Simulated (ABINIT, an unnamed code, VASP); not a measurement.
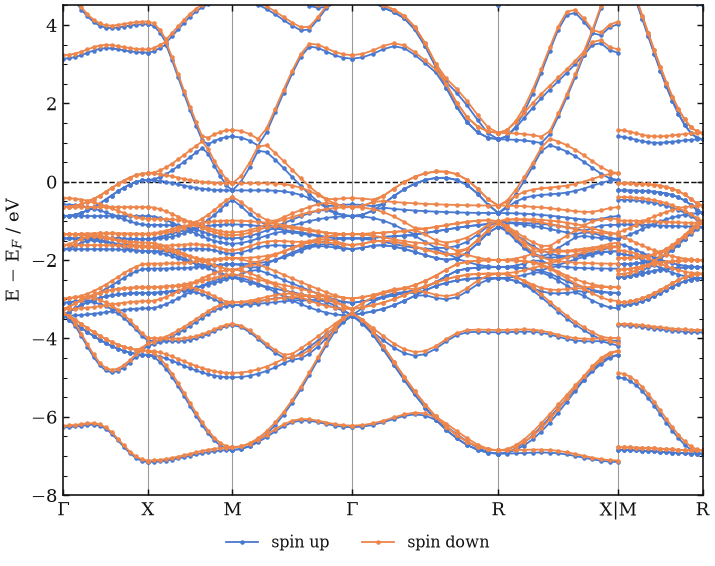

Band structure. Energies are counted from the Fermi level.

Which of these calculations gave it?
A. GaSe, space group R3m, 4 atoms in the primitive cell (a = 3.774 Å, c = 26.114 Å (hexagonal axes)); r2SCAN
B. wurtzite CdSe, space group P6_3mc, 4 atoms in the cell (a = 4.300 Å, c = 7.020 Å (hexagonal axes)); PBEsol
C. cubic antiperovskite-type MgNi$_{3}$C, space group Pm-3m, 5 atoms in the cell (cubic a = 3.809 Å); PBE

Answer. C. A metal: 2 spin-up and 2 spin-down bands cross the Fermi level along this path. A simple cubic lattice: the path Γ–X–M–Γ–R–X|M–R runs through the special points of its Brillouin zone.

Level of theory: PBE, VASP PAW PBE potentials, release 64 (Ni, Mg, C_s), collinear spin, ferromagnetic start, no spin-orbit coupling, 5×5×5 k mesh, 900 eV cutoff, Fermi-Dirac smearing of 0.05 eV; code VASP.

The run ends ferromagnetic, with 0.52 μB a cell. The magnetic state is the one that this start led to; another may lie lower. The k mesh is thin for a metal, so its Fermi level is uncertain.

How long it took:

- VASP: 226 s of wall time on 1 core of an Intel Xeon Platinum 8488C (Sapphire Rapids), started by `mpirun -np 1 vasp_std > vasp.out`.

The time is that of one run on a shared host, so it is rough.
